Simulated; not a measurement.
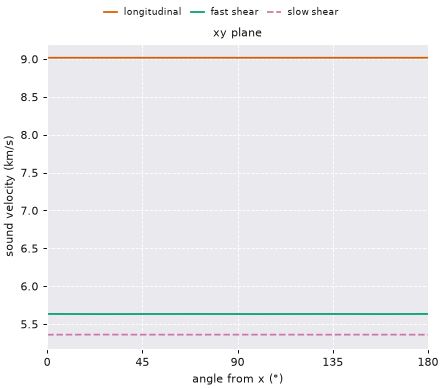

Plotted: sound velocities against the direction of travel in the xy plane, from the elastic constants and the density for Ti₅Al₂C₃, space group R-3m (No. 166).

Starting cell:
```yaml
crystal:
  lattice:
    - [1.52246, 0.87899, 16.08067]
    - [-1.52246, 0.87899, 16.08067]
    - [0.00000, -1.75798, 16.08067]
  atoms:
    - { symbol: Ti, position: [0.50000, 0.50000, 0.50000] }
    - { symbol: Ti, position: [0.78459, 0.78459, 0.78459] }
    - { symbol: Ti, position: [0.69027, 0.69027, 0.69027] }
    - { symbol: Ti, position: [0.30973, 0.30973, 0.30973] }
    - { symbol: Ti, position: [0.21541, 0.21541, 0.21541] }
    - { symbol: Al, position: [0.59604, 0.59604, 0.59604] }
    - { symbol: Al, position: [0.40396, 0.40396, 0.40396] }
    - { symbol: C, position: [0.85988, 0.85988, 0.85988] }
    - { symbol: C, position: [0.14012, 0.14012, 0.14012] }
    - { symbol: C, position: [0.00000, 0.00000, 0.00000] }
```

Calculation: elastic stress-strain coefficients at zero temperature from small strains of the given cell, Voigt order xx yy zz yz xz xy, Cartesian axes of the cell vectors; plane waves with PAW datasets, Γ-centred k mesh. Level: PBEsol, no spin polarisation.

| setting | value |
| --- | --- |
| wave cutoff | 420 eV |
| k mesh | 12×12×12 |
| occupations | Fermi–Dirac |
| smearing width | 0.15 eV |
| ions | relaxed |
| strain amplitude | 0.005 |

**How fast does sound travel along the Cartesian axes?**

Along x the longitudinal wave runs at 9.02 km/s and the transverse ones at 5.63 and 5.36 km/s; along y the longitudinal wave runs at 9.02 km/s and the transverse ones at 5.63 and 5.36 km/s; along z the longitudinal wave runs at 8.34 km/s and the transverse ones at 5.36 and 5.36 km/s; along x + y they run at 9.02, 5.63 and 5.36 km/s (density 4.24 g/cm³).

Limits of the calculation: metal sensitive to the k mesh.

Run time: the PBEsol elastic-constant run behind this (10 atoms in its input) needed 15 min of wall time on 4 threads of Intel Xeon 6975P-C (Granite Rapids), with a peak memory of 3.9 GiB. Command: `dft run input.yaml --threads 4 --pin off --max-ram 12288MiB --backend cpu --events-out ev --progress --plain --runs-dir out`. The host was shared, so the time is rough. The program was a development build.
